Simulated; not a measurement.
# MoS$_{2}$: a failed or faulty run and its cure

System: MoS$_{2}$ (3 atoms in the cell).
Method of run 1: DFT, PBE, dispersion d3bj, plane waves, PAW.

The structure derives from an entry of the Crystallography Open Database. Text and figures count atoms from 1; the logs count them from 0 in places.

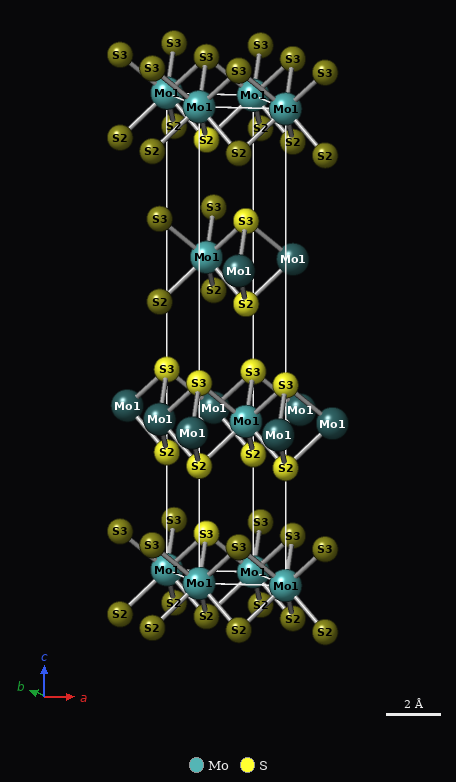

The structure (ball-and-stick view of the cell 3 times as large as that of the calculation, set on its symmetry axes, seen slightly off an axis; neighbours outside the cell are drawn fainter; atoms are numbered from 1 in the order of the input). An atom can appear more than once, as a periodic image.

**Input, run 1**
```yaml
crystal:
  lattice:
    - [1.6237686103, 0.9374832442, 5.9965349857]
    - [-1.6237686103, 0.9374832442, 5.9965349857]
    - [0.0, -1.8749664885, 5.9965349857]
  atoms:
    - { symbol: MOx, position: [1.72715e-05, 1.72715e-05, 1.72715e-05] }
    - { symbol: S, position: [0.7535591261, 0.7535591261, 0.7535591261] }
    - { symbol: S, position: [0.5797236024, 0.5797236024, 0.5797236024] }
basis:
  ecutwfc: 420
kpoints:
  mp_grid: { grid: [12, 12, 12] }
hamiltonian:
  xc: pbe
  dispersion: d3bj
scf:
  occupations: { method: gaussian, width: 0.05 }
  max_iter: 60
output:
  forces: true
  eigenvalues: true
  stress: true
```

Command:
```bash
dft run input.yaml --threads 2 --pin off --max-ram 5120MiB --backend cpu --events-out ev --progress --plain --runs-dir out
```

Hardware: 2 threads of Intel Xeon @ 2.50GHz (Skylake/Cascade Lake), 189 GiB of memory available, shared host.

**Output (run 1)**
```
Error: YAML parse error: error: line 7 column 17: `MOx` is not an element symbol (H … Og, case-exact)
 --> <input>:7:17
  |
5 |     - [0.0, -1.8749664885, 5.9965349857]
6 |   atoms:
7 |     - { symbol: MOx, position: [1.72715e-05, 1.72715e-05, 1.72715e-05] }
  |                 ^ `MOx` is not an element symbol (H … Og, case-exact)
8 |     - { symbol: S, position: [0.7535591261, 0.7535591261, 0.7535591261] }
9 |     - { symbol: S, position: [0.5797236024, 0.5797236024, 0.5797236024] }
  |
```

Diagnose this run and give a change of the input that cures it.

A setting was made wrong on purpose: an unknown element (`crystal.atoms[0].symbol`). The program refused the input: “YAML parse error: error: line 7 column 17: `MOx` is not an element symbol (H … Og, case-exact) --> <input>:7:17 | 5 | - [0.0, -1.8749664885, 5.9965349857] 6 | atoms: 7 | - { symbol: MOx, position: [1.72715e-05, 1.72715e-05, 1.72715e-05] } | ^ `MOx` is not an element symbol (H … Og, case-exact) 8 | - { symbol: S, …”

A run of the same system that converges differs from this input as follows (lines with − go, lines with + come):
```diff
-    - { symbol: MOx, position: [1.72715e-05, 1.72715e-05, 1.72715e-05] }
+    - { symbol: Mo, position: [1.72715e-05, 1.72715e-05, 1.72715e-05] }
-  max_iter: 60
```

**Output, shortened to warnings, some set-up lines, iterations and results (run 2)**
```
Basis set: ecut = 420 eV, 1095 PW (Γ), FFT grids on a1−a3, a2−a3, a3, exchange–correlation on 48×48×90 points (8 copies of the dense FFT grid, shifted against one another)
Symmetry: 6 space group operations
k-points: 189 of 1728 (time reversal used)
Initial density: superposition of atomic densities (neutral atoms: chi_scale 0, normalization atom), corrected by the library's trained network
[...]
SCF iter   1: F=—  HF=-6763.949966 eV  |F-HF|=—  |Δ(HF+E_count)|=         —  Δρ=5.21e-3  dr2=5.30e-3  ethr=1.77e-3  ⟨swp⟩=5.7  Hψ=17256  notcnv=0
SCF iter   2: F=—  HF=-6763.954302 eV  |F-HF|=—  |Δ(HF+E_count)|=   4.34e-3  Δρ=2.70e-3  dr2=9.77e-4  ethr=2.04e-5  ⟨swp⟩=2.4  Hψ=6797  notcnv=0
SCF iter   3: F=—  HF=-6763.956060 eV  |F-HF|=—  |Δ(HF+E_count)|=   1.76e-3  Δρ=8.70e-4  dr2=3.23e-4  ethr=3.76e-6  ⟨swp⟩=2.0  Hψ=4658  notcnv=0
SCF iter   4: F=—  HF=-6763.956196 eV  |F-HF|=—  |Δ(HF+E_count)|=   1.37e-4  Δρ=7.96e-5  dr2=1.59e-6  ethr=1.24e-6  ⟨swp⟩=2.0  Hψ=4535  notcnv=0
SCF iter   5: F=—  HF=-6763.956192 eV  |F-HF|=—  |Δ(HF+E_count)|=   3.99e-6  Δρ=1.53e-5  dr2=5.66e-8  ethr=6.10e-9  ⟨swp⟩=2.0  Hψ=5477  notcnv=0
SCF iter   6: F=-6763.956193 eV  HF=-6763.956193 eV  |F-HF|=1.61e-9  |Δ(HF+E_count)|=   1.24e-7  Δρ=3.09e-6  dr2=5.36e-9  ethr=2.18e-10  ⟨swp⟩=3.0  Hψ=12257  notcnv=0
SCF 1 converged in 6 iterations: F = -6763.956193 eV  dr2 = 5.36e-9
SCF converged after 6 iterations
Free energy (F): -6763.956193 eV
Harris-Foulkes:  -6763.956193 eV  (|F-HF|=1.61e-9)
Internal energy: -6763.956193 eV  (E = F + TS)
E sigma→0 (E₀):  -6763.956193 eV
Fermi energy:    11.070655 eV
--- Per-component energies (eV) ---
  E_band       = -162.963092
  E_kinetic    = 652.396966
  E_local      = -1858.627965  (includes V_loc(G=0)·N_el)
  E_nonlocal   = 199.048228
  E_hartree    = 700.295575
  E_xc         = -377.219179
  E_vxc        = -403.294080  (∫ρ·V_xc dr)
  E_paw        = -4401.312872  (= ΣΔE_a)
  E_vpaw       = -153.080367  (= ΣTr[D̂ρ^β])
  E_aug_tail   = 0.000050  (compensation charges beyond the density's cutoff)
  E_ewald      = -1677.293697
  E_disp       = -1.243298  (pairwise vdW)
  E_smearing   = -0.000000  (= −TS)
  E_closure    = 0.000000  (closes the sum)
  Σ components = -6763.956193   (vs F -6763.956193, Δ=0.00e0)
--- Forces (eV/Å), atoms counted from 1 ---
  atom   1  Mo     0.00000000    -0.00000000     0.00019761
  atom   2  S     -0.00000000     0.00000000    -0.53003020
  atom   3  S      0.00000000    -0.00000000     0.52983404
  max |Σ_I F_I| component: 1.45e-6 eV/Å
--- Stress (GPa, compression-positive) ---
       -9.132973       0.000000      -0.000000
        0.000000      -9.132973      -0.000000
        0.000000      -0.000000      -5.150377
  P = ⅓ Tr σ = -7.8054 GPa (-78.054 kbar)
```

**The two runs side by side**

```csv
quantity,run 1,run 2
outcome,refused,converged
free energy per atom (eV),–,−2254.6521
gap on the mesh (eV),–,0.62
pressure (GPa),–,−7.81
volume per atom (Å³),–,18.26
largest force (eV/Å),–,0.530
SCF iterations,–,6
irreducible k-points,–,189
plane waves at Γ,–,1095
```

Notes on run 2: The cell is under a tension of 7.8 GPa at this level, so it is not at its volume of zero pressure.
